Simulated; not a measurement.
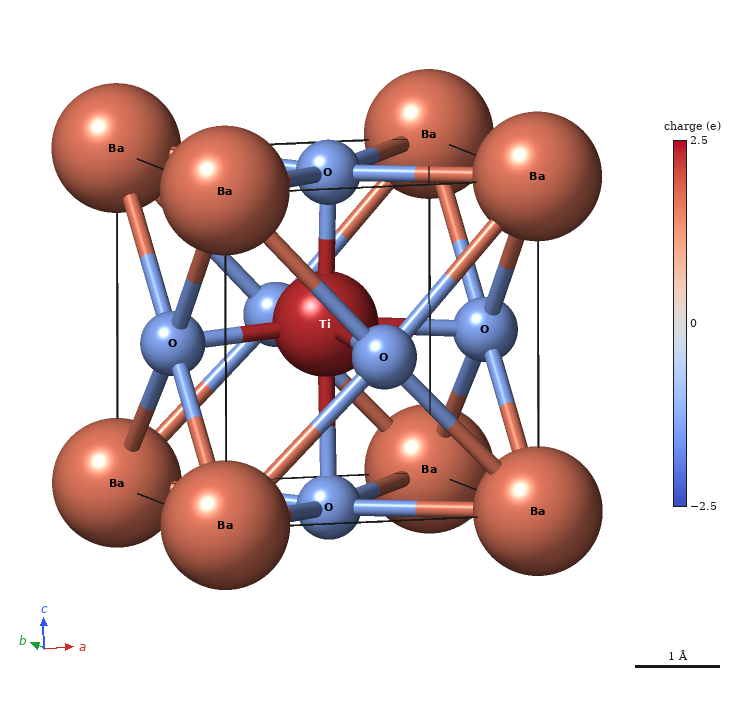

We look at a ball-and-stick model of the crystal slightly off an axis. The frame is the simulation cell; atoms at its boundary are shown with their periodic copies. The atoms of this BaTiO3 cell are coloured by their Bader charge.

Setup: DFT r2SCAN, scalar-relativistic, plane waves, PAW; plane-wave cutoff 500 eV, k-mesh 8×8×8, Gaussian smearing of 0.02 eV, no spin polarisation.

Describe the charge distribution among the elements.

Most positive: Ti; most negative: O. Charges: about Ba +1.6 e; Ti +2.3 e; O -1.3 e.

Its origin is a structure as deposited in the Crystallography Open Database. Earlier steps of the study may have refined or changed the cell and positions. The program was used for an electronic-structure calculation on it.

Run time: a run of the r2SCAN single point behind this (5 atoms in its input) took 3.2 min on one thread of Intel Xeon Platinum 8259CL (Skylake/Cascade Lake), with a peak memory of 0.84 GiB. The host was shared with other jobs. The program was a development build.
